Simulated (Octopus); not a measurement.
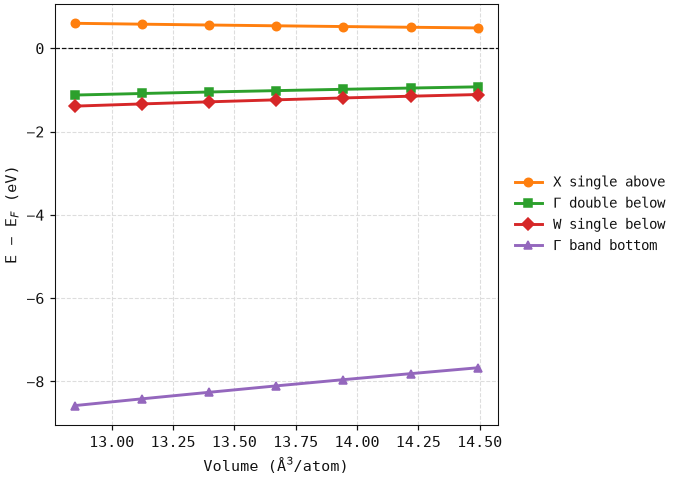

Levels at named k points against volume, from the Fermi level of each run. Each is named by its point, its degeneracy (spin aside) and its side of the Fermi level at the middle volume, where it is the nearest level on that side; the band bottom is the lowest valence level above the core-like shells.

System: fcc Rh, space group Fm-3m (No. 225), 1 atom in the primitive cell. The cell is scaled at fixed shape and fractional positions; at the middle volume, cubic a = 3.796 Å. Computed with Octopus: PBEsol, pseudodojo_pbesol (PseudoDojo 0.4, PBEsol), no spin polarisation, no spin-orbit coupling, 12×12×12 k mesh, Fermi-Dirac smearing of 0.05 eV.

Q: How does each level move against the Fermi level from 12.85 Å³/atom to 14.49 Å³/atom?

A: X single above goes from +0.60 to +0.49 eV, Γ double below goes from −1.12 to −0.93 eV, W single below goes from −1.39 to −1.11 eV and Γ band bottom goes from −8.58 to −7.67 eV.

Q: How does the occupied bandwidth scale with volume?

A: The Fermi level lies 8.58 eV above the band bottom at the smallest volume and 7.67 eV at the largest, a power law of about V^−0.93.

Q: Does any of these levels cross the Fermi level?

A: No: each stays on its side over the whole range; the nearest approach is 0.49 eV.

```csv
volume,X single above (eV),Γ double below (eV),W single below (eV),Γ band bottom (eV)
12.85 Å³/atom,0.60,−1.12,−1.39,−8.58
13.12 Å³/atom,0.58,−1.09,−1.34,−8.42
13.40 Å³/atom,0.56,−1.05,−1.29,−8.26
13.67 Å³/atom,0.54,−1.02,−1.24,−8.11
13.94 Å³/atom,0.52,−0.98,−1.19,−7.96
14.22 Å³/atom,0.51,−0.95,−1.15,−7.82
14.49 Å³/atom,0.49,−0.93,−1.11,−7.67
```

The k mesh is thin for a metal, so its Fermi level is uncertain. The Fermi level is that of this mesh and smearing.

Time and hardware: 7 timed runs behind this (PBEsol equation of state) needed 3.5 to 3.7 min of wall time each (median 3.6 min), on one thread of Arm Neoverse V1. Launch command: `OMP_NUM_THREADS=1 octopus > out.log`. The hosts were shared, so the times are rough.
